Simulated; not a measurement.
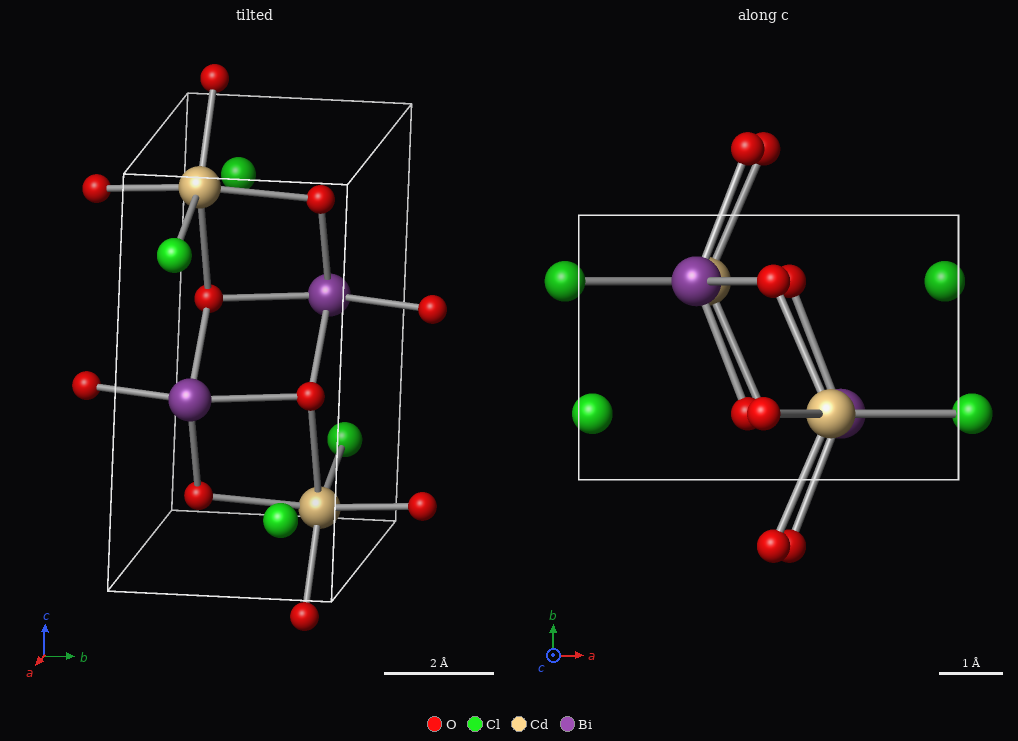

View slightly off an axis and along the c axis, drawn as a ball-and-stick model. The edges of the conventional unit cell are marked. Some atoms of the next cells are drawn as well. Cell: a = 6.16 Å, b = 4.21 Å, c = 7.71 Å, α = 90.00°, β = 101.53°, γ = 90.00°.

Origin: a measured structure from the Crystallography Open Database, scaled to 104.8 % of the listed volume; unrelaxed. It was run through an electronic-structure code as a DFT input.

### Describe the crystal.

The solid is CdBiClO2. It is primitive monoclinic, space group P2_1/m (No. 11). The cell holds 10 atoms (2 Cd, 2 Bi, 2 Cl, 4 O), Z = 2. About every Cl there is one Cd at about 2.5 Å. Cd bonds to four O and one Cl (about 2.2 to 2.5 Å to O, 2.5 Å to Cl). The neighbours of Bi are four O at about 2.2 to 2.3 Å. O takes two kinds of site: 2e with three Cd and one Bi in a distorted tetrahedral arrangement (about 2.2 to 2.3 Å to Cd, 2.2 Å to Bi); 2e with three Bi and one Cd (about 2.3 Å to Bi, 2.5 Å to Cd). The bonds build CdBiClO2 layers parallel to (100).

Run with DFT, PAW plane waves, r2SCAN and these settings: plane-wave cutoff 500 eV, k-points about 0.26 Å⁻¹ apart, Fermi-Dirac smearing of 0.058 eV, no spin polarisation.

### What is the band gap, if any?

An insulator at this level, with a gap of 3.30 eV on the k-mesh.

### What does a Bader analysis give?

Cd +1.30 e; Bi +1.84 e; Cl -0.70 e; O -1.24 to -1.19 e.

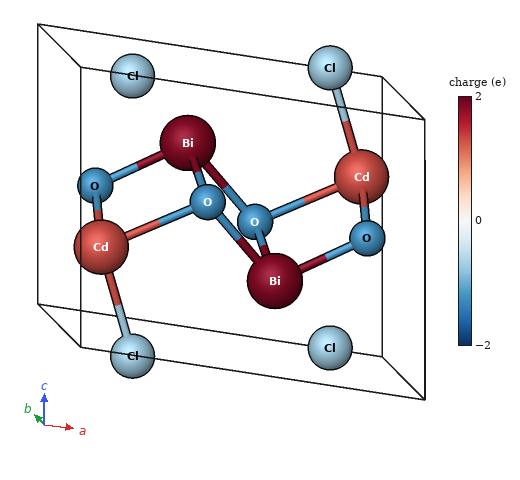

The atoms coloured by those charges. The run's cell of 10 atoms is drawn, so axes and origin can differ from the first picture.

### Does this geometry sit at a stationary point of the energy?

No. The largest force is 1.27 eV/Å, on O. The pressure is -3.3 GPa, so the cell would contract. The stress isn't hydrostatic: its largest component is 5.0 GPa in size.

Timing: the run behind this (10 atoms in its input) took 3.5 min of wall time on one thread (processor not recorded). The program was a development build.
